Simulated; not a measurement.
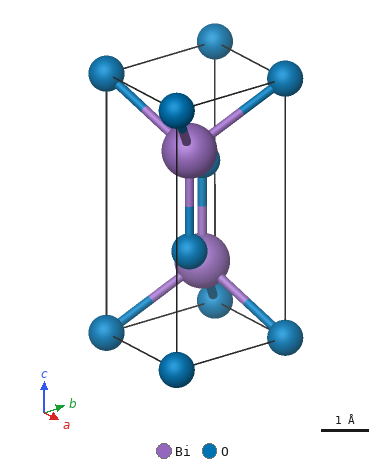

Ball-and-stick drawing of the structure, looking slightly off an axis. The parallelepiped is the conventional unit cell.

Bi2O3, space group P-3m1 (No. 164), a = 3.91 Å, b = 3.91 Å, c = 5.77 Å, α = 90.00°, β = 90.00°, γ = 120.00°.

Setup: unnamed code, DFT LDA, scalar-relativistic, plane waves, PAW; wavefunction cutoff 420 eV, 9×9×6 k-points, Gaussian smearing of 0.05 eV, no spin polarisation.

**Metal or not?**

A semiconductor at this level, with a gap of 1.18 eV on the k-mesh (the true edges may lie between mesh points, so the gap can be somewhat smaller).

**Under what pressure is the structure?**

The computed pressure is -4.4 GPa (stretched: it would shrink). The stress isn't hydrostatic: its largest component is 5.8 GPa in size.

The model was built from a structure listed in the Materials Project. The cell was then strained or its atoms displaced on purpose. The program was used for an electronic-structure calculation on it.

At this level of theory the cell isn't at rest (stretched, at -4 GPa), so its distances can differ from those at equilibrium, the more so the softer the solid.

Timing: the LDA single point behind this (5 atoms in its input) took 12 s on one thread (processor not recorded). Command: `dft run input.yaml --threads 1 --pin off --max-ram 1228MiB --backend cpu --events-out ev --progress --plain --runs-dir out`. The program was a development build.
